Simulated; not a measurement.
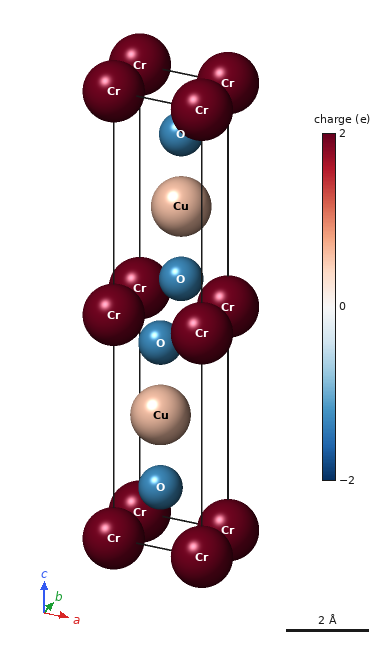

View slightly off an axis, drawn as a spheres-only model. The lines enclose the simulation cell; boundary atoms appear with their images. The atoms of this CrCuO₂ cell are coloured by their Bader charge.

The calculation used an electronic-structure code, DFT, PAW plane waves, r2SCAN+U, with E_cut = 500 eV, k-point mesh 9×9×2, cold smearing of 0.059 eV, U_eff = 4.46 eV on Cr d, U_eff = 4.46 eV on Cu d, collinear spins. The state is antiferromagnetic.

What charges do the elements carry?

Answer. Most positive: Cr; most negative: O. Charges: about Cr +1.9 e; Cu +0.6 e; O -1.2 e.

The model is a structure as deposited in the Crystallography Open Database, scaled to 97.4 % of the listed volume; its atoms and cell weren't optimised. It was run through an electronic-structure code as a DFT input.

At this level of theory the cell isn't at rest (compressed, at 10 GPa), so its distances can differ from those at equilibrium, the more so the softer the solid, and its magnetic state may change on relaxation.

Cost: the run behind this (8 atoms in its input) took 5.2 min (wall time) on one thread (processor not recorded). The program was a development build.
